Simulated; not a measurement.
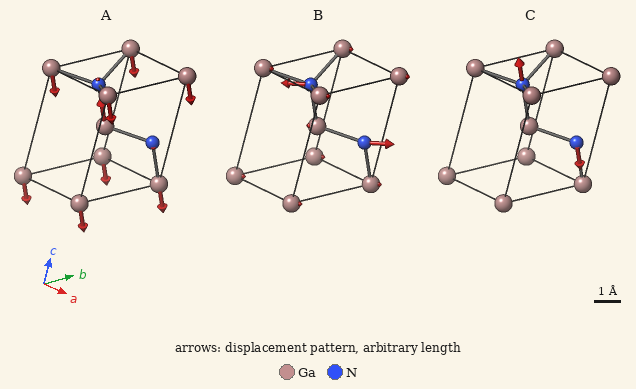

Three modes of solid GaN at the zone centre of a doubled cell, in no order (one member of each degenerate set). Displacements are drawn as red arrows; their common scale and sign are arbitrary. A ball-and-stick model of the cell of the calculation, seen from a free direction.

Computed with an electronic-structure code, DFT r2SCAN, scalar-relativistic, plane waves, PAW. Settings: plane-wave cutoff 500 eV; k-point mesh 12 × 12 × 10; occupations gaussian; smearing width 0.05 eV; no spin polarisation.

Frequencies are those without the non-analytic (LO–TO) term.

Question: Order them from the lowest to the highest frequency (imaginary ones first).

Answer: A (341 cm⁻¹), B (570 cm⁻¹), C (697 cm⁻¹). A, non-degenerate: All motion is along [1 1 −3] of the drawn cell; atoms of one kind move against one another, with no net shift of any sublattice; it stretches short Ga–N bonds (1.95 Å). B, doubly degenerate: All motion is along [1 1 0] of the drawn cell; atoms of one kind move against one another, with no net shift of any sublattice; it stretches short Ga–N bonds (1.95 Å); the kinetic energy is shared as N 89 %, Ga 11 %. C, non-degenerate: The Ga atoms hardly move; all motion is along [1 1 −3] of the drawn cell; atoms of one kind move against one another, with no net shift of their sublattice; it stretches short Ga–N bonds (1.95 Å).

Time and hardware: the r2SCAN phonon run behind this took 13 min of wall time on 2 threads of Intel Xeon at 2.5 GHz (Skylake/Cascade Lake), with a peak memory of 1.5 GiB. Launch command: `dft run input.yaml --threads 2 --pin off --max-ram 5120MiB --backend cpu --events-out ev --progress --plain --runs-dir out`. The host was shared, so the time is rough. The program was a development build.
